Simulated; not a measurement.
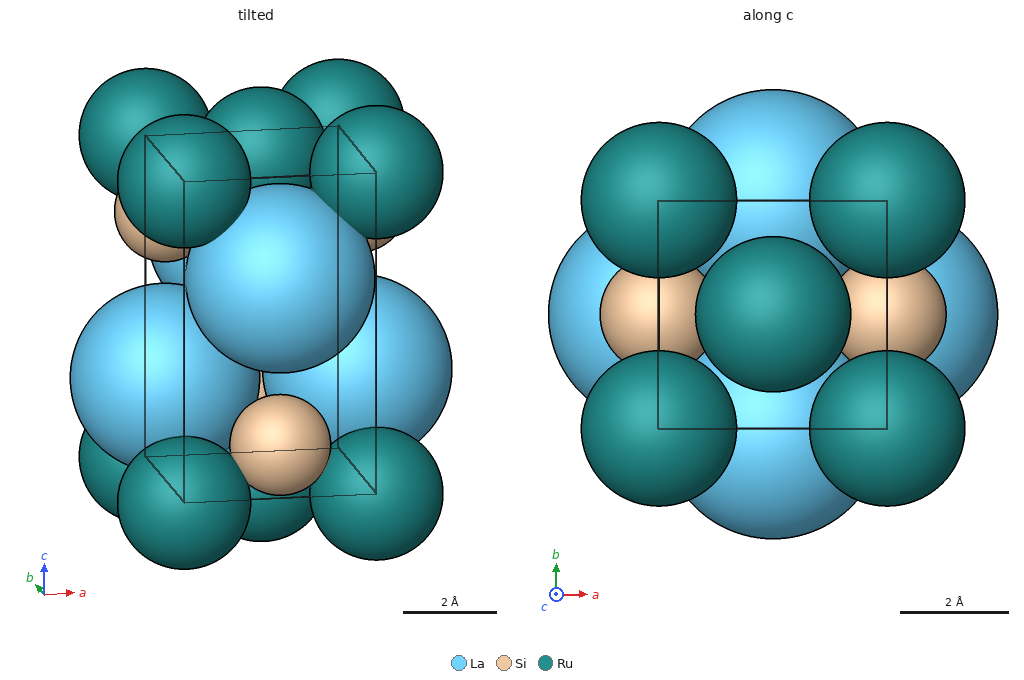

Structure drawing (space-filling), viewed slightly off an axis and along the c axis. Atoms at the boundary of the conventional unit cell (the box) are drawn once for each face, edge or corner they touch.

LaSiRu, PbFCl type, space group P4/nmm (No. 129), a = 4.253 Å, b = 4.253 Å, c = 7.181 Å, α = 90.00°, β = 90.00°, γ = 90.00°. The initial geometry was a structure as deposited in the Crystallography Open Database. Earlier steps of the study may have refined or changed the cell and positions. It went into a calculation with the program.

This one geometry was computed with an electronic-structure code (DFT, plane waves, PAW) at four levels of theory: PBEsol, PBE with spin-orbit coupling, r2SCAN and LDA.

> Which level gives the highest pressure at this volume, and what does that say about its equilibrium volume?

Highest: PBE with spin-orbit coupling (0.0 GPa), which points to the largest equilibrium volume. Lowest, with the smallest volume: LDA (-6.5 GPa). Levels within 0.5 GPa of each other can't be told apart.

> How does the band gap change with the level of theory?

All levels give a metal.

> Collect the results in a table.

| level | cutoff (eV) | k-mesh of the run's cell | gap (eV) | pressure (GPa) |
| --- | --- | --- | --- | --- |
| PBEsol | 420 | 8×8×4 | metal | -4.0 |
| PBE with spin-orbit coupling | 420 | 8×8×4 | metal | 0.0 |
| r2SCAN | 500 | 8×8×4 | metal | -1.2 |
| LDA | 420 | 8×8×4 | metal | -6.5 |

Gaps are taken on the k-mesh or band path of each run.

Wall times with 6 atoms in the input: PBEsol single point, 5.2 s; LDA single point, 5.5 s; r2SCAN single point, 13 s; PBE single point with spin-orbit coupling, 73 s. They ran on 4 threads of Arm Neoverse V1. Launch command: `dft run input.yaml --threads 4 --pin off --max-ram 8192MiB --backend cpu --events-out ev --progress --plain --runs-dir out`. Each time covers all that its run computed. The hosts were shared, so the times are rough. The program was a development build.
